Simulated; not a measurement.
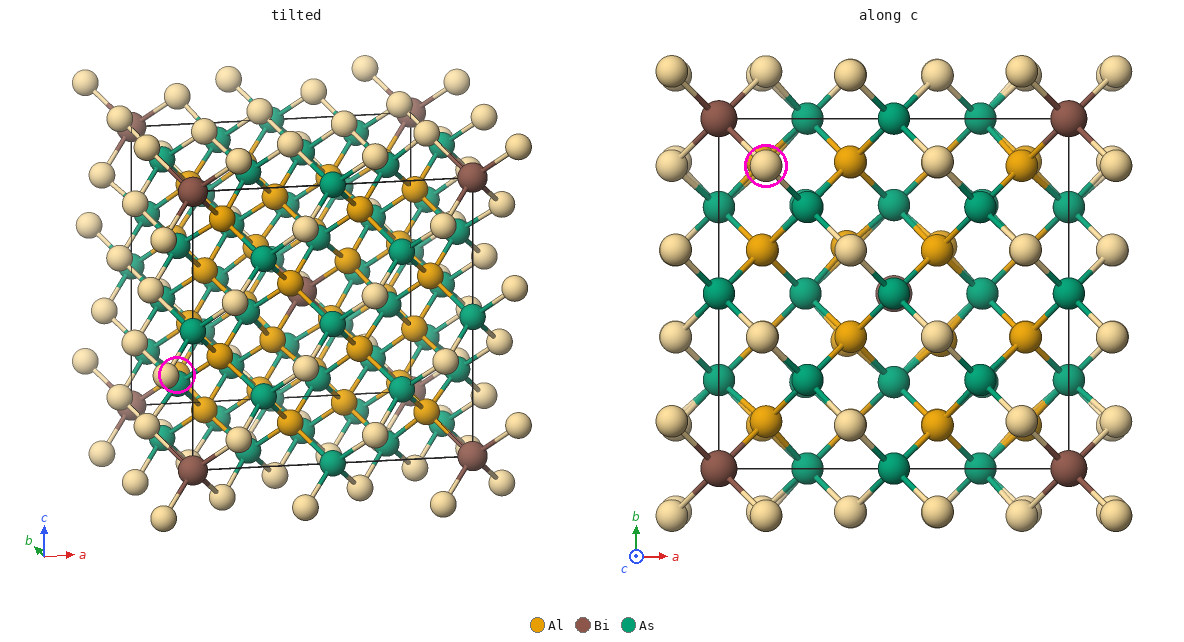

View slightly off an axis and along the c axis, drawn as a ball-and-stick model. The drawn cell (a repeat of the simulation cell) is outlined; an atom on or near a face, edge or corner is repeated at each equivalent position. Atoms outside the box are added where they are bonded to one inside, in fainter colours.

The composition is Al16BiAs15.

### Describe the environment of the As atoms.

Four Al in a tetrahedral arrangement.

### What is Bi bonded to?

Four Al in a tetrahedral arrangement.

### Is the bonded network molecular, chain-like, layered or three-dimensional?

The bonds build a three-dimensional framework.

Provenance: a structure listed in the Materials Project, repeated into a supercell with a point defect put in. The atoms were relaxed in a fixed cell with DFT PBE, scalar-relativistic, plane waves, PAW.

The PBE relaxation behind this (32 atoms in its input) took 2 min of wall time on 4 threads of Arm Neoverse V1, with a peak memory of 2.6 GiB. The host was shared, and the program was a development build.
